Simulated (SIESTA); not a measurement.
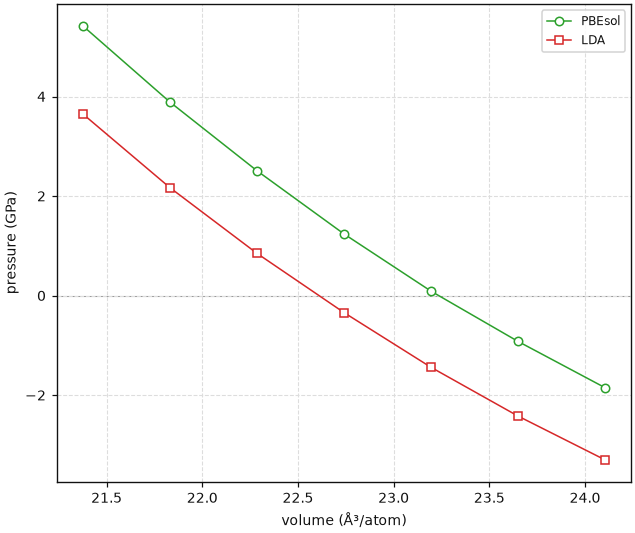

Plotted: pressure against volume, with one curve for each functional, for MgS (space group F-43m).

How it was computed, with SIESTA 5.4.2: DFT in numerical atomic orbitals with pseudopotentials, no spin polarisation; energies at scaled volumes of the given cell, shape and fractions fixed, counted from the fit's minimum, third-order Birch-Murnaghan fit. All runs: no spin polarisation.

- k mesh: 8×8×8
- occupations: Fermi–Dirac
- smearing width: 0.05 eV
- potentials: PseudoDojo 0.4 standard, converted to PSML, two zetas on semicore shells

Order the curves by fitted equilibrium volume, smallest first.

Answer. LDA 22.602, PBEsol 23.238 Å³/atom.

Order the curves by fitted bulk modulus, smallest first.

Answer. PBEsol 54.9, LDA 58.4 GPa.

Limits of the calculation: mulliken charges mean little with such far-reaching orbitals.

The computed values:

PBEsol:
```csv
volume (Å³/atom),pressure (GPa)
21.38,5.42
21.83,3.89
22.29,2.51
22.74,1.24
23.20,0.09
23.65,-0.92
24.10,-1.85
```

LDA:
```csv
volume (Å³/atom),pressure (GPa)
21.38,3.65
21.83,2.17
22.29,0.85
22.74,-0.34
23.20,-1.44
23.65,-2.42
24.10,-3.30
```

Wall time of the runs with 2 atoms in the input: LDA single point (7 runs), 17 to 20 s each; PBEsol single point (7 runs), 20 to 24 s each; LDA equation of state, 2.2 min; PBEsol equation of state, 2.5 min. They ran on one thread of Arm Neoverse V1 or Intel Xeon Platinum 8375C (Ice Lake). Each time covers all that its run computed. The hosts were shared with other jobs, which can slow a run.
